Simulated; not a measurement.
Geometry relaxation, with input and output: Co₂Si (part 3 of 3)

The same run, continued: Co₂Si (Pnma, 12 atoms in the cell); DFT PBE, scalar-relativistic, plane waves, PAW, spin-polarised; cutoff 420 eV, 8×10×6 k-mesh, Gaussian smearing of 0.1 eV, collinear spins. The structure derives from an entry of the Crystallography Open Database.

Geometry of the input (Å; fractional positions):
```
4.9180  0.0000  0.0000
0.0000  3.7380  0.0000
0.0000  0.0000  7.1090
Co 0.9620  0.7500  0.2180
Co 0.0380  0.2500  0.7820
Co 0.5380  0.2500  0.7180
Co 0.4620  0.7500  0.2820
Co 0.8260  0.7500  0.5620
Co 0.1740  0.2500  0.4380
Co 0.6740  0.2500  0.0620
Co 0.3260  0.7500  0.9380
Si 0.2980  0.7500  0.6110
Si 0.7020  0.2500  0.3890
Si 0.2020  0.2500  0.1110
Si 0.7980  0.7500  0.8890
```

**Output, continued**
```
  k-point 2 ↑: bands = ["-77.4450", "-77.4442", "-77.4245", "-77.4245", "-77.2977", "-77.2968", "-77.2907", "-77.2906", "-40.9264", "-40.9222", "-40.7603", "-40.7594", "-40.7238", "-40.7214", "-40.7169", "-40.7072", "-40.6930", "-40.6821", "-40.6795", "-40.6794", "-40.6224", "-40.6214", "-40.6119", "-40.6062", "-40.5997", "-40.5962", "-40.5868", "-40.5853", "-40.5715", "-40.5663", "-40.5610", "-40.5549", "5.5318", "6.4568", "9.1744", "9.7987", "11.4658", "11.9408", "12.0685", "12.6651", "13.1613", "13.1615", "13.4115", "13.5220", "13.8150", "13.9082", "14.0697", "14.1817", "14.2801", "14.4120", "14.4568", "14.5031", "14.8998", "15.0495", "15.2055", "15.2194", "15.7518", "15.8059", "15.9156", "16.0054", "16.1630", "16.1748", "16.2983", "16.3511", "16.3692", "16.4835", "16.5793", "16.6167", "16.6929", "16.8337", "16.8803", "16.9708", "17.1017", "17.2090", "17.2598", "17.3872", "17.4690", "17.5682", "18.0435", "18.1019", "18.2866", "19.4129", "19.5080", "19.7022", "21.4640", "21.5517", "22.6451", "22.6564", "22.7772", "23.0944", "23.3475", "24.6408", "24.7393", "24.9322"]
  k-point 119 ↓: bands = ["-76.9928", "-76.9928", "-76.9928", "-76.9928", "-76.9180", "-76.9180", "-76.9180", "-76.9180", "-40.3767", "-40.3767", "-40.3767", "-40.3767", "-40.3327", "-40.3327", "-40.3327", "-40.3327", "-40.3008", "-40.3008", "-40.3008", "-40.3008", "-40.2596", "-40.2596", "-40.2596", "-40.2596", "-40.2097", "-40.2097", "-40.2097", "-40.2097", "-40.1452", "-40.1452", "-40.1452", "-40.1452", "8.7119", "8.7119", "8.7119", "8.7119", "10.8447", "10.8447", "10.8447", "10.8447", "13.6453", "13.6453", "13.6453", "13.6453", "14.0652", "14.0652", "14.0652", "14.0652", "14.9066", "14.9066", "14.9066", "14.9066", "15.4249", "15.4249", "15.4249", "15.4249", "15.7881", "15.7881", "15.7881", "15.7881", "16.3300", "16.3300", "16.3300", "16.3300", "16.5526", "16.5526", "16.5526", "16.5526", "16.7629", "16.7629", "16.7629", "16.7629", "17.1794", "17.1794", "17.1794", "17.1794", "18.1364", "18.1364", "18.1364", "18.1364", "19.2712", "19.2712", "19.2712", "19.2712", "21.3042", "21.3042", "21.3042", "21.3042", "24.2837", "24.2837", "24.2837", "24.2837", "25.5006", "25.5006"]
--- Relaxed structure (5 steps of the walk, 5 accepted, 2 SCFs on fresh bases) ---
  F+E_penalty+E_count = -43557.81835384 eV   max|allowed force component| = 2.859e-3 eV/Å   (the final SCF, on the basis selected at the relaxed cell)
  cell:  # Å, volume = 127.5936 Å³
    - [4.8830123060363135, 0.0, 0.0]
    - [0.0, 3.7115556917729418, 0.0]
    - [0.0, 0.0, 7.040201839832387]
  atoms:
    - { symbol: Co, position: [0.9637191863685051, 0.75, 0.2174262464783169] }
    - { symbol: Co, position: [0.0362808136314951, 0.25, 0.7825737535216835] }
    - { symbol: Co, position: [0.5362808136314953, 0.25, 0.717426246478317] }
    - { symbol: Co, position: [0.4637191863685048, 0.75, 0.2825737535216831] }
    - { symbol: Co, position: [0.8267209511574698, 0.75, 0.5646486210943216] }
    - { symbol: Co, position: [0.17327904884253023, 0.25, 0.4353513789056786] }
    - { symbol: Co, position: [0.6732790488425303, 0.25, 0.06464862109432143] }
    - { symbol: Co, position: [0.3267209511574698, 0.75, 0.9353513789056788] }
    - { symbol: Si, position: [0.29735375470414316, 0.75, 0.6056991641120704] }
    - { symbol: Si, position: [0.7026462452958568, 0.25, 0.39430083588792997] }
    - { symbol: Si, position: [0.20264624529585684, 0.25, 0.10569916411207018] }
    - { symbol: Si, position: [0.7973537547041433, 0.75, 0.89430083588793] }
--- Löwdin populations: 12 sites ---
  site symbol       q [e]    m [muB]
     0     Co     16.6190     0.4298
     1     Co     16.6190     0.4298
     2     Co     16.6190     0.4298
     3     Co     16.6190     0.4298
     4     Co     16.6450     0.2440
     5     Co     16.6450     0.2440
     6     Co     16.6450     0.2440
     7     Co     16.6450     0.2440
     8     Si      4.2971    -0.0497
     9     Si      4.2971    -0.0497
    10     Si      4.2971    -0.0497
    11     Si      4.2971    -0.0497
  spilling = 0.011550 (of n_electrons = 152.000000)
```

**File populations.tsv**
```
# site	symbol	l	j	q_up	q_dn
# orbitals = lowdin
# n_electrons = 152.000000
# spilling = 0.011550
0	Co	0_3S	-	0.988353	0.988555
0	Co	0_4S	-	0.309936	0.312951
0	Co	1_3P	-	2.997249	2.997342
0	Co	2_3D	-	4.228844	3.795749
1	Co	0_3S	-	0.988353	0.988555
1	Co	0_4S	-	0.309936	0.312951
1	Co	1_3P	-	2.997249	2.997342
1	Co	2_3D	-	4.228844	3.795749
2	Co	0_3S	-	0.988353	0.988555
2	Co	0_4S	-	0.309936	0.312951
2	Co	1_3P	-	2.997249	2.997342
2	Co	2_3D	-	4.228844	3.795749
3	Co	0_3S	-	0.988353	0.988555
3	Co	0_4S	-	0.309936	0.312951
3	Co	1_3P	-	2.997249	2.997342
3	Co	2_3D	-	4.228844	3.795749
4	Co	0_3S	-	0.986180	0.986339
4	Co	0_4S	-	0.297929	0.303842
4	Co	1_3P	-	2.996424	2.996609
4	Co	2_3D	-	4.163986	3.913682
5	Co	0_3S	-	0.986180	0.986339
5	Co	0_4S	-	0.297929	0.303842
5	Co	1_3P	-	2.996424	2.996609
5	Co	2_3D	-	4.163986	3.913682
6	Co	0_3S	-	0.986180	0.986339
6	Co	0_4S	-	0.297929	0.303842
6	Co	1_3P	-	2.996424	2.996609
6	Co	2_3D	-	4.163986	3.913682
7	Co	0_3S	-	0.986180	0.986339
7	Co	0_4S	-	0.297929	0.303842
7	Co	1_3P	-	2.996424	2.996609
7	Co	2_3D	-	4.163986	3.913682
8	Si	0_3S	-	0.655443	0.660945
8	Si	1_3P	-	1.468286	1.512468
9	Si	0_3S	-	0.655443	0.660945
9	Si	1_3P	-	1.468286	1.512468
10	Si	0_3S	-	0.655443	0.660945
10	Si	1_3P	-	1.468286	1.512468
11	Si	0_3S	-	0.655443	0.660945
11	Si	1_3P	-	1.468286	1.512468
```

**Trajectory as extended XYZ (Å, eV, eV/Å), 7 frames, from step=1 to step=7**
```
12
Lattice="4.9180 0.0000 0.0000 0.0000 3.7380 0.0000 0.0000 0.0000 7.1090" Properties=species:S:1:pos:R:3:forces:R:3 step=1 energy=-43557.74970 pressure_GPa=-5.02
Co    4.7311    2.8035    1.5498    0.0161   0.0000  -0.0974
Co    0.1869    0.9345    5.5592   -0.0161   0.0000   0.0974
Co    2.6459    0.9345    5.1043   -0.0161   0.0000  -0.0974
Co    2.2721    2.8035    2.0047    0.0161   0.0000   0.0974
Co    4.0623    2.8035    3.9953    0.0107   0.0000  -0.0343
Co    0.8557    0.9345    3.1137   -0.0107   0.0000   0.0343
Co    3.3147    0.9345    0.4408   -0.0107   0.0000  -0.0343
Co    1.6033    2.8035    6.6682    0.0107   0.0000   0.0343
Si    1.4656    2.8035    4.3436   -0.0996   0.0000  -0.2338
Si    3.4524    0.9345    2.7654    0.0996   0.0000   0.2338
Si    0.9934    0.9345    0.7891    0.0996   0.0000  -0.2338
Si    3.9246    2.8035    6.3199   -0.0996   0.0000   0.2338
12
Lattice="4.8988 0.0000 0.0000 0.0000 3.7202 0.0000 0.0000 0.0000 7.0799" Properties=species:S:1:pos:R:3:forces:R:3 step=2 energy=-43557.79794 pressure_GPa=-2.40
Co    4.7145    2.7901    1.5431    0.0061   0.0000  -0.0755
Co    0.1844    0.9300    5.5369   -0.0061   0.0000   0.0755
Co    2.6338    0.9300    5.0830   -0.0061   0.0000  -0.0755
Co    2.2650    2.7901    1.9969    0.0061   0.0000   0.0755
Co    4.0461    2.7901    3.9836    0.0119   0.0000  -0.0117
Co    0.8528    0.9300    3.0963   -0.0119   0.0000   0.0117
Co    3.3022    0.9300    0.4437   -0.0119   0.0000  -0.0117
Co    1.5967    2.7901    6.6362    0.0119   0.0000   0.0117
Si    1.4579    2.7901    4.3165   -0.0601   0.0000  -0.1775
Si    3.4409    0.9300    2.7635    0.0601   0.0000   0.1775
Si    0.9915    0.9300    0.7765    0.0601   0.0000  -0.1775
Si    3.9073    2.7901    6.3034   -0.0601   0.0000   0.1775
12
Lattice="4.8787 0.0000 0.0000 0.0000 3.7042 0.0000 0.0000 0.0000 7.0485" Properties=species:S:1:pos:R:3:forces:R:3 step=3 energy=-43557.81905 pressure_GPa=0.42
Co    4.6981    2.7782    1.5334    0.0078   0.0000  -0.0098
Co    0.1806    0.9261    5.5151   -0.0078   0.0000   0.0098
Co    2.6199    0.9261    5.0577   -0.0078   0.0000  -0.0098
Co    2.2588    2.7782    1.9908    0.0078   0.0000   0.0098
Co    4.0301    2.7782    3.9752    0.0154   0.0000   0.0145
Co    0.8485    0.9261    3.0733   -0.0154   0.0000  -0.0145
Co    3.2879    0.9261    0.4509   -0.0154   0.0000   0.0145
Co    1.5908    2.7782    6.5976    0.0154   0.0000  -0.0145
Si    1.4487    2.7782    4.2780    0.0064   0.0000  -0.0366
Si    3.4300    0.9261    2.7706   -0.0064   0.0000   0.0366
Si    0.9906    0.9261    0.7537   -0.0064   0.0000  -0.0366
Si    3.8881    2.7782    6.2948    0.0064   0.0000   0.0366
12
Lattice="4.8837 0.0000 0.0000 0.0000 3.7113 0.0000 0.0000 0.0000 7.0407" Properties=species:S:1:pos:R:3:forces:R:3 step=4 energy=-43557.82035 pressure_GPa=-0.01
Co    4.7068    2.7835    1.5316    0.0002   0.0000  -0.0055
Co    0.1769    0.9278    5.5092   -0.0002   0.0000   0.0055
Co    2.6188    0.9278    5.0519   -0.0002   0.0000  -0.0055
Co    2.2649    2.7835    1.9888    0.0002   0.0000   0.0055
Co    4.0370    2.7835    3.9759   -0.0002   0.0000  -0.0027
Co    0.8467    0.9278    3.0648    0.0002   0.0000   0.0027
Co    3.2886    0.9278    0.4556    0.0002   0.0000  -0.0027
Co    1.5952    2.7835    6.5852   -0.0002   0.0000   0.0027
Si    1.4517    2.7835    4.2644    0.0029   0.0000  -0.0010
Si    3.4321    0.9278    2.7763   -0.0029   0.0000   0.0010
Si    0.9902    0.9278    0.7441   -0.0029   0.0000  -0.0010
Si    3.8935    2.7835    6.2967    0.0029   0.0000   0.0010
12
Lattice="4.8837 0.0000 0.0000 0.0000 3.7113 0.0000 0.0000 0.0000 7.0407" Properties=species:S:1:pos:R:3:forces:R:3 step=5 energy=-43557.81835 pressure_GPa=-0.03
Co    4.7068    2.7835    1.5316    0.0002   0.0000  -0.0055
Co    0.1769    0.9278    5.5092   -0.0002   0.0000   0.0055
Co    2.6188    0.9278    5.0519   -0.0002   0.0000  -0.0055
Co    2.2649    2.7835    1.9888    0.0002   0.0000   0.0055
Co    4.0370    2.7835    3.9759   -0.0002   0.0000  -0.0027
Co    0.8467    0.9278    3.0648    0.0002   0.0000   0.0027
Co    3.2886    0.9278    0.4556    0.0002   0.0000  -0.0027
Co    1.5952    2.7835    6.5852   -0.0002   0.0000   0.0027
Si    1.4517    2.7835    4.2644    0.0030   0.0000  -0.0010
Si    3.4321    0.9278    2.7763   -0.0030   0.0000   0.0010
Si    0.9902    0.9278    0.7441   -0.0030   0.0000  -0.0010
Si    3.8935    2.7835    6.2967    0.0030   0.0000   0.0010
12
Lattice="4.8830 0.0000 0.0000 0.0000 3.7116 0.0000 0.0000 0.0000 7.0402" Properties=species:S:1:pos:R:3:forces:R:3 step=6 energy=-43557.81837 pressure_GPa=0.00
Co    4.7059    2.7837    1.5307    0.0002   0.0000   0.0029
Co    0.1772    0.9279    5.5095   -0.0002   0.0000  -0.0029
Co    2.6187    0.9279    5.0508   -0.0002   0.0000   0.0029
Co    2.2643    2.7837    1.9894    0.0002   0.0000  -0.0029
Co    4.0369    2.7837    3.9752   -0.0017   0.0000   0.0017
Co    0.8461    0.9279    3.0650    0.0017   0.0000  -0.0017
Co    3.2876    0.9279    0.4551    0.0017   0.0000   0.0017
Co    1.5954    2.7837    6.5851   -0.0017   0.0000  -0.0017
Si    1.4520    2.7837    4.2642   -0.0001   0.0000  -0.0001
Si    3.4310    0.9279    2.7760    0.0001   0.0000   0.0001
Si    0.9895    0.9279    0.7441    0.0001   0.0000  -0.0001
Si    3.8935    2.7837    6.2961   -0.0001   0.0000   0.0001
12
Lattice="4.8830 0.0000 0.0000 0.0000 3.7116 0.0000 0.0000 0.0000 7.0402" Properties=species:S:1:pos:R:3:forces:R:3 step=7 energy=-43557.81835 pressure_GPa=0.00
Co    4.7059    2.7837    1.5307    0.0002   0.0000   0.0029
Co    0.1772    0.9279    5.5095   -0.0002   0.0000  -0.0029
Co    2.6187    0.9279    5.0508   -0.0002   0.0000   0.0029
Co    2.2643    2.7837    1.9894    0.0002   0.0000  -0.0029
Co    4.0369    2.7837    3.9752   -0.0017   0.0000   0.0017
Co    0.8461    0.9279    3.0650    0.0017   0.0000  -0.0017
Co    3.2876    0.9279    0.4551    0.0017   0.0000   0.0017
Co    1.5954    2.7837    6.5851   -0.0017   0.0000  -0.0017
Si    1.4520    2.7837    4.2642   -0.0001   0.0000  -0.0001
Si    3.4310    0.9279    2.7760    0.0001   0.0000   0.0001
Si    0.9895    0.9279    0.7441    0.0001   0.0000  -0.0001
Si    3.8935    2.7837    6.2961   -0.0001   0.0000   0.0001
```

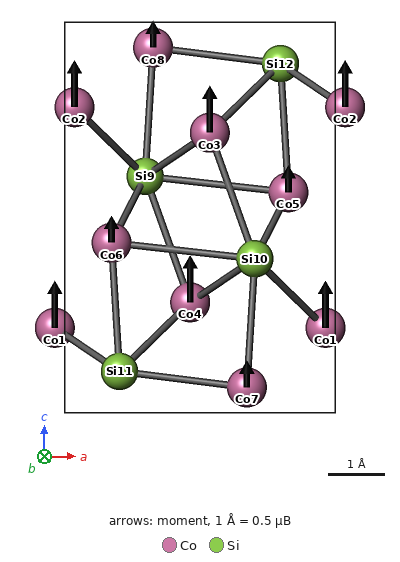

Fig. 1: Magnetic moments of the sites as black arrows (ball-and-stick view of the cell of the calculation, along the b axis; atoms are numbered from 1 in the order of the input); small moments hardly show. The run is collinear, so the axis drawn is arbitrary. Site moments: Co1, Co2, Co3, Co4 (0.43 μB); Co5, Co6, Co7, Co8 (0.24 μB). They are counted near the atoms and needn't add up to the moment of the cell.

**Summary**

| quantity | value |
| --- | --- |
| outcome | converged |
| space group (tolerance 0.01 Å) | Pnma (62) |
| electrons treated | 152 |
| free energy | −43557.8184 eV |
| Fermi energy | 17.554 eV |
| gap on the k-point mesh | none (metallic) |
| net moment of the cell | 2.40 μB |
| integrated absolute moment | 3.01 μB |
| pressure | 0.00 GPa |
| final volume | 127.59 Å³ |
| largest force (length of the vector) at the end | 0.003 eV/Å |
| final cell | a = 4.883 Å, b = 3.712 Å, c = 7.040 Å, α = 90.00°, β = 90.00°, γ = 90.00° |
| hardware | 4 threads of Intel Xeon (Sapphire Rapids), 192 GiB of memory available, shared host |
| wall time | 5.9 min (CPU time 23 min) |
| peak memory | 2.3 GiB |
